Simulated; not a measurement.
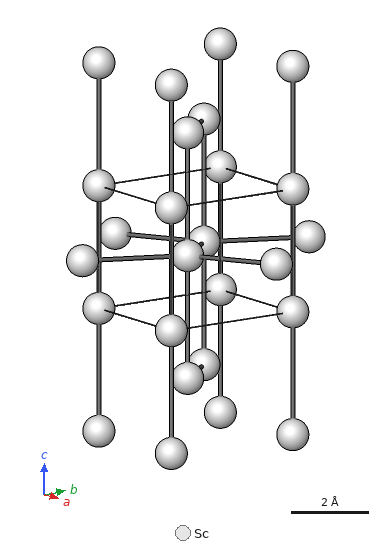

A ball-and-stick picture of a crystal structure, seen slightly off an axis. The frame is the conventional unit cell; atoms at its boundary are shown with their periodic copies. Atoms outside the box are added where they are bonded to one inside.

Sc, ω phase (AlB₂-like), space group P6/mmm (No. 191), a = 5.121 Å, b = 5.121 Å, c = 3.233 Å, α = 90.00°, β = 90.00°, γ = 120.00°. The cell started as a structure listed in the Materials Project. Earlier steps of the study may have refined or changed the cell and positions. It went into a calculation with the program.

This one geometry was computed with an electronic-structure code (DFT, plane waves, PAW) at three levels of theory: PBE, LDA and r2SCAN.

Which level gives the highest pressure at this volume, and what does that say about its equilibrium volume?

Highest: PBE (0.0 GPa) and r2SCAN (0.4 GPa), which points to the largest equilibrium volume. Lowest, with the smallest volume: LDA (-4.8 GPa). Levels within 0.5 GPa of each other can't be told apart.

How does the band gap change with the level of theory?

All levels give a metal.

Collect the results in a table.

| level | cutoff (eV) | k-mesh of the run's cell | gap (eV) | pressure (GPa) |
| --- | --- | --- | --- | --- |
| PBE | 420 | 10×10×14 | metal | 0.0 |
| LDA | 420 | 10×10×14 | metal | -4.8 |
| r2SCAN | 500 | 10×10×14 | metal | 0.4 |

Gaps are taken on the k-mesh, the band path or extra points of each run.

Wall times with 3 atoms in the input: PBE single point, 64 s; LDA single point, 66 s; r2SCAN single point, 2.1 min. They ran on one thread of Intel Xeon 6975P-C (Granite Rapids). Launch command: `dft run input.yaml --threads 1 --pin off --max-ram 2560MiB --backend cpu --events-out ev --progress --plain --runs-dir out`. The times give a sense of scale, and aren't a controlled comparison. The hosts were shared, so the times are rough. The program was a development build.
